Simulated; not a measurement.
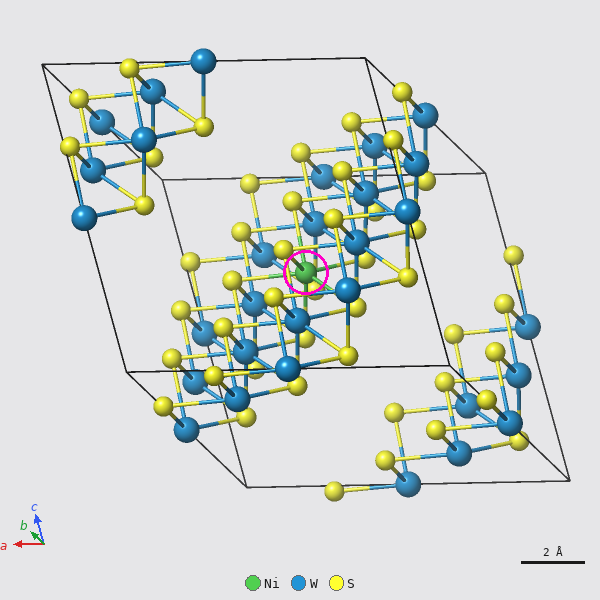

Structure drawing (ball-and-stick), viewed from a general direction. The supercell is outlined; an atom on or near a face, edge or corner is repeated at each equivalent position. The host is WS$_{2}$, in a cell of 48 sites, and the cell carries a charge of +1. A ring marks the defect's site.

Question: Identify the point defect.

Answer: Nickel on a tungsten site (a substitutional impurity). It is bonded to six S in a trigonal prismatic arrangement at about 2.4 Å. Some metal-metal contacts may not be counted.

Computational set-up: DFT PBE, scalar-relativistic, plane waves, PAW, an energy cutoff of 420 eV, 2×2×2 k-mesh, Gaussian smearing of 0.01 eV, collinear spins.

Question: Does the defect carry a magnetic moment?

Answer: Yes, a net moment of 3.0 μB per cell in this solution.

The atoms were relaxed in the host's cell with the program, DFT PBE, scalar-relativistic, plane waves, PAW.

Cost: the PBE relaxation behind this (48 atoms in its input) needed 96 s on 4 threads of Intel Xeon Platinum 8488C (Sapphire Rapids), with a peak memory of 5 GiB. The machine was shared, and the program was a development build.
